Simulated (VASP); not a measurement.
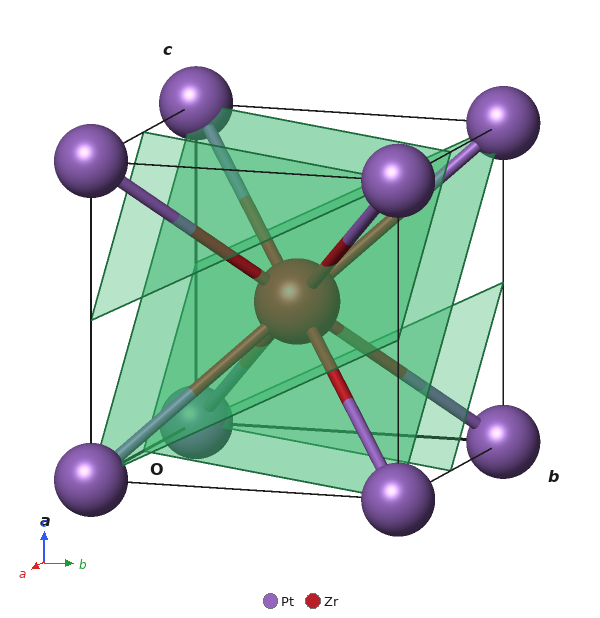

For ZrPt, an entry of the Crystallography Open Database, as set up for an electronic-structure calculation: every member of one family of equally spaced planes, hx + ky + lz = a whole number, that cuts the unit cell is shaded (one member passes through the origin O). Geometry calculated from the standardised cell; symmetry tolerance 0.002 Å.

a = 3.310 Å, b = 3.310 Å, c = 3.310 Å, α = 90.00°, β = 90.00°, γ = 90.00°.

Question: Which (hkl) family is drawn?

Answer: (2 −1 2); the opposite sign names the same planes. The member next to the origin meets the axes a at 1/2, b at −1, c at 1/2.

Question: What is the spacing?

Answer: d = 1.103 Å.

Question: Which atoms of the cell lie in these planes (within 0.03 Å)?

Answer: The Pt atom.

Question: The space group is Pm-3m (No. 221). How many reflections hkl are equivalent to this one (itself included), and does it occur?

Answer: 24 reflections are equivalent in the Laue class m-3m. The space group allows the reflection.

Timing: the PBE single point behind this (2 atoms in its input) took 18 s on one MPI rank of Intel Xeon Platinum 8488C (Sapphire Rapids). The command was `mpirun -np 1 vasp_std > vasp.out`. The host was shared with other jobs.
